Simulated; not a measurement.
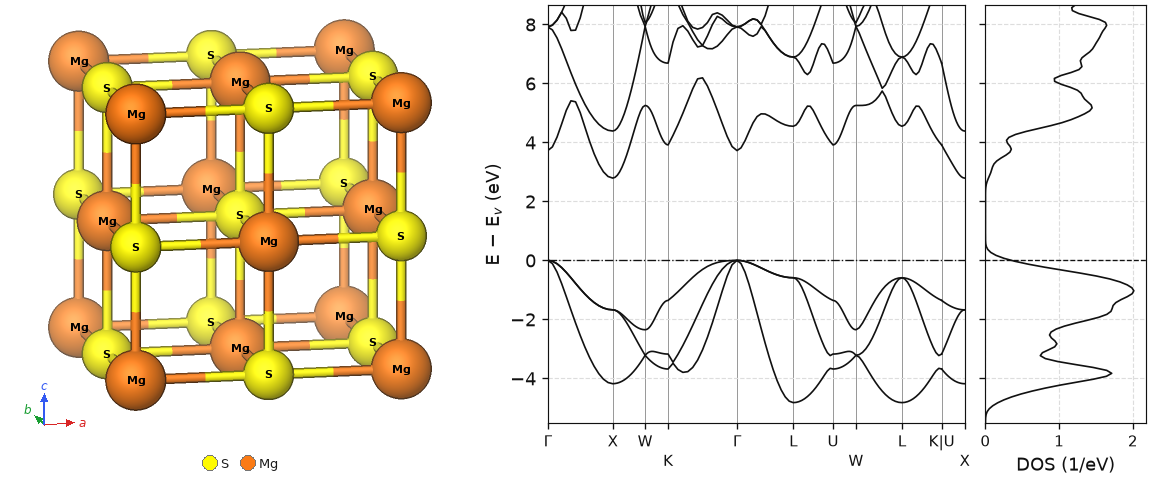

Band structure and density of states, beside the structure. Energies are counted from the top of the valence band. The DOS curve is built from the levels of the k mesh with Gaussians 0.55 eV wide, which also blur the band edges; ripples of that width can come from the mesh.

The input:

```yaml
crystal:
  lattice:
    - [0.0, 2.60165, 2.60165]
    - [2.60165, 0.0, 2.60165]
    - [2.60165, 2.60165, 0.0]
  atoms:
    - { symbol: S, position: [0.5, 0.5, 0.5] }
    - { symbol: Mg, position: [0.0, 0.0, 0.0] }
hamiltonian:
  xc: pbe
  pseudopotentials: { kind: paw }
kpoints:
  mp_grid: { grid: [9, 9, 9] }
  band_path:
    path:
      - [[0.0, 0.0, 0.0], [0.5, 0.0, 0.5], [0.5, 0.25, 0.75], [0.375, 0.375, 0.75], [0.0, 0.0, 0.0], [0.5, 0.5, 0.5], [0.625, 0.25, 0.625], [0.5, 0.25, 0.75], [0.5, 0.5, 0.5], [0.375, 0.375, 0.75]]
      - [[0.625, 0.25, 0.625], [0.5, 0.0, 0.5]]
    npoints: 14
scf:
  occupations: { method: fermi_dirac, width: 0.05 }
  n_extra_bands: 6
output:
  forces: true
  stress: true
  eigenvalues: true
  fatbands: false
  write_density: true
  write_potential: true
  elf: true
  volumetric_format: npy
```

System: rocksalt MgS, space group Fm-3m (No. 225), 2 atoms in the primitive cell.

Computed with an electronic-structure code: PBE, built-in PAW, no spin polarisation, no spin-orbit coupling, 9×9×9 k mesh, 420 eV cutoff.

What does the band structure say about the gap?

A semiconductor. The gap along this path is 2.79 eV and indirect, from the valence-band top at Γ to the conduction-band bottom at X; the smallest direct gap is 3.72 eV, at Γ.

What are the direct gaps at K, U and W?

The direct gaps are 5.27 eV at K, 5.27 eV at U and 7.61 eV at W.

How much do the top valence band and the lowest conduction band disperse along the path?

The top valence band spans 2.4 eV and the lowest conduction band 3.4 eV.

How many bands meet at the valence-band top?

Three bands meet at the valence-band top at Γ: it is triply degenerate (spin aside).

LDA, GGA and most meta-GGA functionals understate gaps.

A run of the PBE band structure behind this (2 atoms in its input) took 2.4 s of wall time on 2 threads of Arm Neoverse N1, with a peak memory of 0.29 GiB. Launch command: `dft run input.yaml --threads 2 --pin off --max-ram 5632MiB --backend cpu --events-out ev --progress --plain --runs-dir out`. The host was shared with other jobs. The program was a development build.
